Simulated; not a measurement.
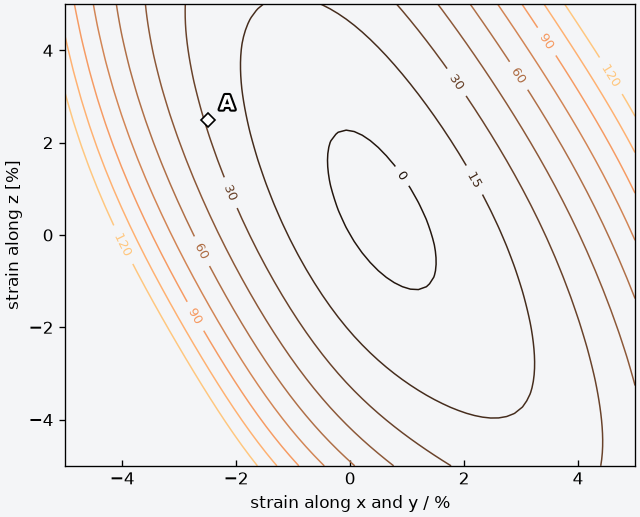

Ta (Im-3m, No. 229; 1 atom in the cell). 
- The cell is strained homogeneously, by one strain along x and y and another along z, with fractional coordinates fixed (x, y and z along the cube axes).
- The first coordinate is: strain along x and y; the second: strain along z.
- The grid has 5 × 5 points.
- All energies are given in meV/atom relative to the lowest grid point.
- The reference cell is the one listed in the database, not relaxed at this level.
- Theory: DFT PBE, scalar-relativistic, plane waves, PAW. Settings: cutoff 420 eV, k-mesh 20×20×20, gaussian smearing 0.15 eV, no spin polarisation.

The picture shows contour lines labelled in meV/atom (none above 120), the point A. Between grid points the surface is interpolated.

Q: Which way does the force act at A, and how strong is it?

A: A, at strain along x and y = −2.5 %, strain along z = 2.5 %, is not a stationary point. The computed force is 25 meV/atom for each 1 % towards larger values of strain along x and y and 5.3 meV/atom for each 1 % towards larger values of strain along z.
